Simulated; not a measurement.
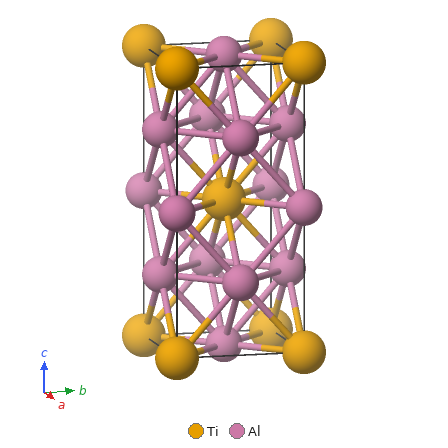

System: TiAl₃, space group I4/mmm (No. 139). The picture shows the cell.

Starting cell:
```yaml
crystal:
  lattice:
    - [3.81555, 0.00000, 0.00000]
    - [0.00000, 3.81555, 0.00000]
    - [0.00000, 0.00000, 8.55399]
  atoms:
    - { symbol: Ti, position: [0.00000, 0.00000, 0.00000] }
    - { symbol: Ti, position: [0.50000, 0.50000, 0.50000] }
    - { symbol: Al, position: [0.50000, 0.50000, 0.00000] }
    - { symbol: Al, position: [0.00000, 0.50000, 0.25000] }
    - { symbol: Al, position: [0.50000, 0.00000, 0.25000] }
    - { symbol: Al, position: [0.00000, 0.00000, 0.50000] }
    - { symbol: Al, position: [0.50000, 0.00000, 0.75000] }
    - { symbol: Al, position: [0.00000, 0.50000, 0.75000] }
```

Input of one of the runs behind the figure:
```
crystal:
  lattice:
    - [3.8155481467, 0.0, 0.0]
    - [0.0, 3.8155481467, 0.0]
    - [0.0, 0.0, 8.5539936151]
  atoms:
    - { symbol: Ti, position: [0.0, 0.0, 0.0] }
    - { symbol: Ti, position: [0.5, 0.5, 0.5] }
    - { symbol: Al, position: [0.5, 0.5, 0.0] }
    - { symbol: Al, position: [0.0, 0.5, 0.25] }
    - { symbol: Al, position: [0.5, 0.0, 0.25] }
    - { symbol: Al, position: [0.0, 0.0, 0.5] }
    - { symbol: Al, position: [0.5, 0.0, 0.75] }
    - { symbol: Al, position: [0.0, 0.5, 0.75] }
basis:
  ecutwfc: 420
kpoints:
  mp_grid: { grid: [10, 10, 4] }
hamiltonian:
  xc: pbesol
scf:
  occupations: { method: gaussian, width: 0.1 }
output:
  forces: true
  stress: true
  eigenvalues: true
```

Launched with:
```bash
dft run input.yaml --threads 1 --pin off --max-ram 2560MiB --backend cpu --events-out ev --progress --plain --runs-dir out
```

Calculation: energy, stress and cell of a relaxed crystal along a series of strains, atoms and what the cell freedom names relaxed within the symmetry; stress is positive in compression; plane waves with PAW datasets, Γ-centred k mesh; energies extrapolated to zero smearing. Level: PBEsol, no spin polarisation.

| setting | value |
| --- | --- |
| wave cutoff | 420 eV |
| k mesh | 10×10×4 |
| occupations | Gaussian |
| smearing width | 0.1 eV |
| strain kind | isotropic |
| cell freedom | cell held, all vectors scaled |

The stress yy equals the stress xx.

Describe the result: the energy change, stress zz and stress xx against strain. The strain takes the values −3, −2, −1, 0, 1, 2, 3 %.

The energy rises on both sides of the starting structure, which is therefore the lowest of these points. The energy change is 48.03 meV/atom at strain −3 % and 40.23 meV/atom at 3 %; the lowest computed point is at strain 0 % (0.00 meV/atom), and no other minimum shows. The stress zz falls from 12.01 GPa at strain −3 % to −7.93 GPa at 3 %, and changes sign near 0 %. The stress xx falls from 12.36 GPa at strain −3 % to −8.43 GPa at 3 %, and changes sign near 0 %.

| strain (%) | energy change (meV/atom) | stress zz (GPa) | stress xx (GPa) |
| --- | --- | --- | --- |
| −3 | 48.03 | 12.01 | 12.36 |
| −2 | 20.67 | 7.50 | 7.70 |
| −1 | 4.99 | 3.53 | 3.59 |
| 0 | 0.00 | 0.06 | −0.04 |
| 1 | 4.77 | −2.98 | −3.22 |
| 2 | 18.45 | −5.63 | −6.00 |
| 3 | 40.23 | −7.93 | −8.43 |

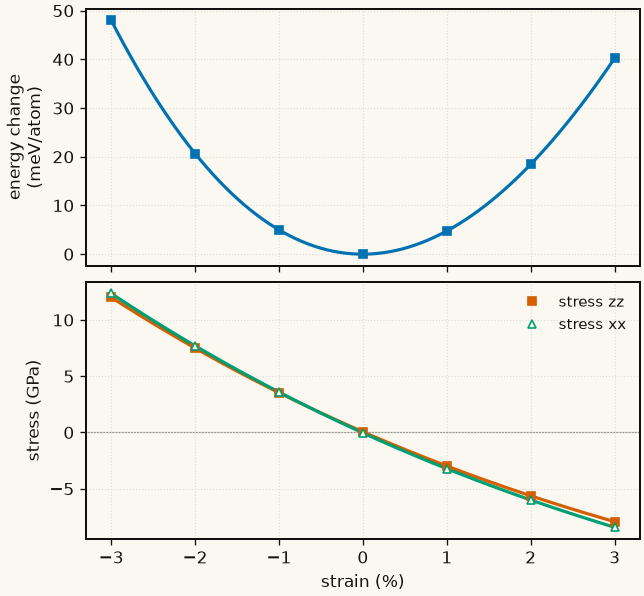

Timing: 7 timed runs behind this (PBEsol single point; inputs of 8 atoms) needed 10 to 38 s of wall time each (median 12 s), on one thread of Arm Neoverse N1 or Intel Xeon Platinum 8488C (Sapphire Rapids). The hosts were shared with other jobs. The program was a development build.
